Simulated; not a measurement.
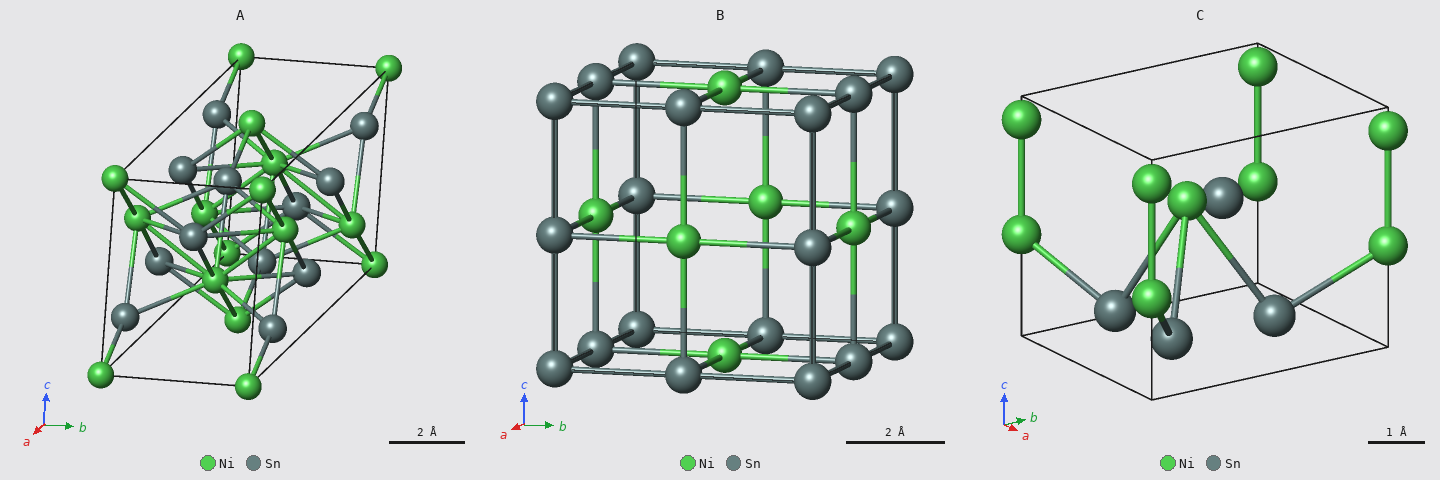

Three structures of Ni₃Sn₄, each relaxed to rest (conventional cells in solid outline, small ones repeated, each panel with its own scale). Method: DFT PBE, scalar-relativistic, plane waves, PAW, without spin polarisation (spin-restricted runs, not always the ground states).

### Give the type and space group of each panel.

A: 14 atoms a cell on a base-centred monoclinic lattice, C2/m; B: 7 atoms a cell on a primitive cubic lattice, Pm-3m; C: 7 atoms a cell on a primitive hexagonal lattice, P3m1.

### Which of these is lowest in energy, and how far above it do the others lie?

A, then C (+712 meV/atom) and B (+997 meV/atom), energies at zero smearing.

### Collect the results in a table.

| panel | structure | E − E(lowest) (meV/atom) | volume (Å³/atom) | gap (eV) |
| --- | --- | --- | --- | --- |
| A | C2/m | 0 | 18.3 | metal |
| C | P3m1 | 712 | 24.8 | metal |
| B | Pm-3m | 997 | 24.3 | metal |

Some of these may be structure types tried for this composition rather than known phases, and the most stable form need not be among them. Gaps are taken on the k-mesh, the band path or extra points of each run.

Run times: 3 timed runs behind this (PBE cell relaxation; inputs of 7 atoms) took 1.9 to 3.7 min of wall time each, on 1 to 4 threads of various Arm Neoverse and Intel Xeon processors. The hosts were shared, so the times are rough. The program was a development build.
